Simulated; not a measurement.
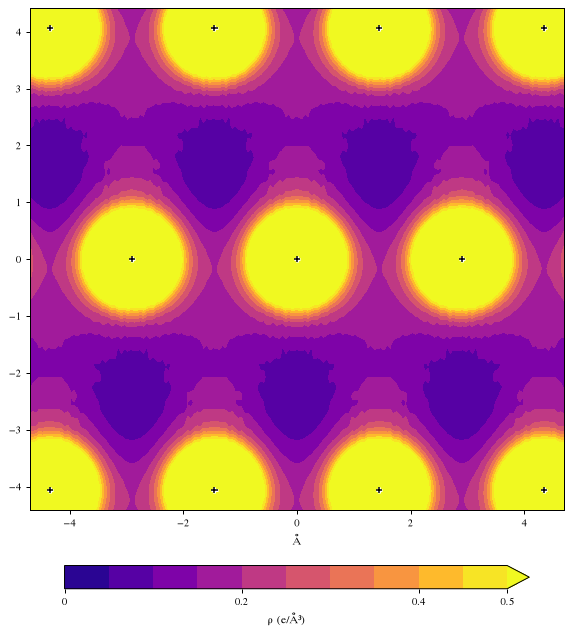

The valence electron density on a plane through atoms (crosses mark nuclei in the plane).

Theory: Kohn-Sham DFT of a periodic cell, PBE, built-in PAW.

Candidates:
A. MnSe, a = 5.82 Å, b = 5.82 Å, c = 5.82 Å, α = 90.00°, β = 90.00°, γ = 90.00°. Space group F-43m; computed pressure about 3 GPa in this cell; spin-polarised.
B. Ga, a = 2.90 Å, b = 8.13 Å, c = 3.04 Å, α = 90.00°, β = 90.00°, γ = 90.00°. Space group Cmcm; computed pressure about 4 GPa in this cell.
C. Ge, a = 5.24 Å, b = 5.24 Å, c = 2.66 Å, α = 90.00°, β = 90.00°, γ = 90.00°. Space group P4/mmm; a generated structure, not necessarily the stable one.

Which system is this?

Answer. Candidate B: Ga on the (001) plane of the conventional cell, which holds Ga. Ga–Ga (2.90 Å): ρ is about 0.19 e/Å³ halfway.

Wall-clock times: PBE relaxation (3 atoms), 2.6 s; PBE band structure (2 atoms), 4.4 s; PBE single point (2 atoms), 5.9 s. They ran on 2 threads of Arm Neoverse V1. This isn't a like-for-like benchmark. The hosts were shared, and the program was a development build.
